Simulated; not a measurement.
Take the following structure.

```yaml
crystal:
  lattice:
    - [2.83488, 0.00000, 0.00000]
    - [0.00000, 2.83488, 0.00000]
    - [0.00000, 0.00000, 4.22013]
  atoms:
    - { symbol: Co, position: [0.00000, 0.00000, 0.00000] }
    - { symbol: N, position: [0.50000, 0.00000, 0.25000] }
    - { symbol: Co, position: [0.50000, 0.50000, 0.50000] }
    - { symbol: N, position: [0.00000, 0.50000, 0.75000] }
```

Question: What does this file describe?

Answer: This is CoN. The structure has I-4m2 (No. 119) symmetry and a body-centred tetragonal lattice. There are 4 atoms in the cell: 2 Co, 2 N. The Co atoms are each bonded to four N in a tetrahedral arrangement at 1.77 Å. The neighbours of N are four Co in a tetrahedral arrangement at 1.77 Å. The bonds build a three-dimensional framework.

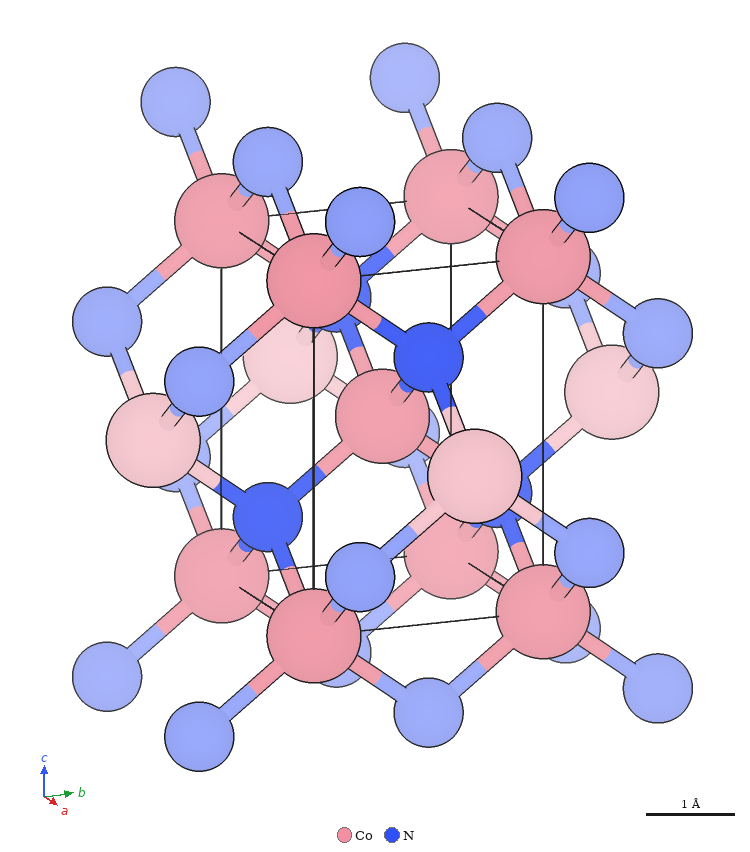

Structure drawing (ball-and-stick), viewed slightly off an axis. Thin lines show the conventional unit cell, with boundary atoms drawn in all their periodic places. Atoms of adjacent cells appear where they bond to atoms in the box, in fainter colours. Colours: cobalt pink, nitrogen blue.

Starting structure: a structure listed in the Materials Project. The cell was then strained or its atoms displaced on purpose. It was the input of a calculation with the program.

At this level of theory the cell isn't at rest (compressed, at 29 GPa), so its distances can differ from those at equilibrium, the more so the softer the solid.

The PBEsol single point behind this (2 atoms in its input) took 18 s (wall time) on one thread (processor not recorded). Command: `dft run input.yaml --threads 1 --pin off --max-ram 1228MiB --backend cpu --events-out ev --progress --plain --runs-dir out`. The program was a development build.
